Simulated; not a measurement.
Au

```
Au
1.0
     2.07904    0.00000   -2.07904
    -2.07904    2.07904    0.00000
    24.94888   24.94826   24.94826
Au
18
Direct
  0.00000 0.00000 0.69444
  0.33333 0.66667 0.36111
  0.66667 0.33333 0.02778
  0.33331 0.66669 0.97222
  0.66664 0.33336 0.63889
  0.99997 0.00003 0.30555
  0.66666 0.33334 0.75000
  0.99999 0.00001 0.41666
  0.33333 0.66667 0.08333
  0.99998 0.00002 0.86111
  0.33332 0.66668 0.52778
  0.66665 0.33335 0.19444
  0.33332 0.66668 0.80555
  0.66666 0.33334 0.47222
  0.99999 0.00001 0.13889
  0.66664 0.33336 0.91666
  0.99998 0.00002 0.58333
  0.33331 0.66669 0.25000
```

Space group R-3m (the run itself found C2/m).

All numbers below come from DFT PBE, scalar-relativistic, plane waves, PAW.

What will maps of the valence pseudo-density and electron localisation function show?

Answer. Au–Au (2.94 Å): the density is about 0.25 e/Å³ at the midpoint; the ELF is about 0.20 at the midpoint: no localised pair shows between them.

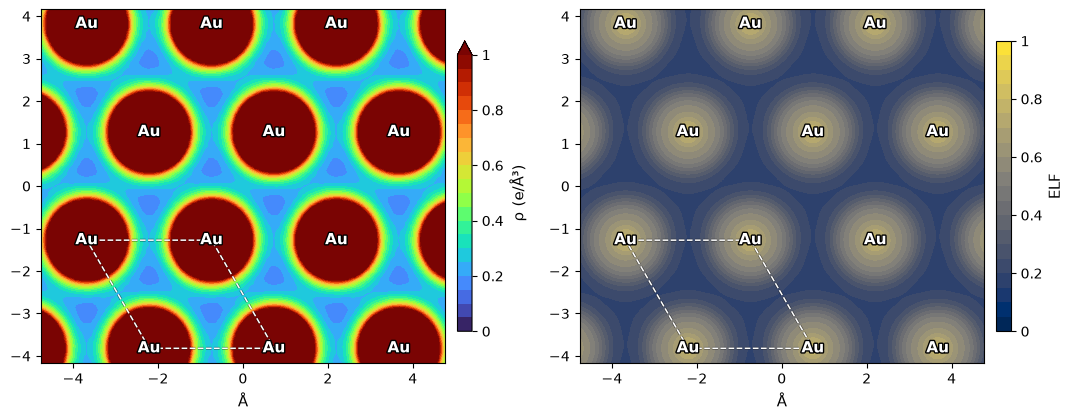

Computed valence pseudo-density and electron localisation function on the (001) plane of the conventional cell, in this order. 

The density is the valence pseudo-density of a PAW calculation; it isn't the true density close to the nuclei.

Cost: the PBE single point behind this (6 atoms in its input) took 58 s of wall time on 2 threads of Intel Xeon 6975P-C (Granite Rapids), with a peak memory of 2.4 GiB. Command: `dft run input.yaml --threads 2 --pin off --max-ram 5120MiB --backend cpu --events-out ev --progress --plain --runs-dir out`. The host was shared, and the program was a development build.
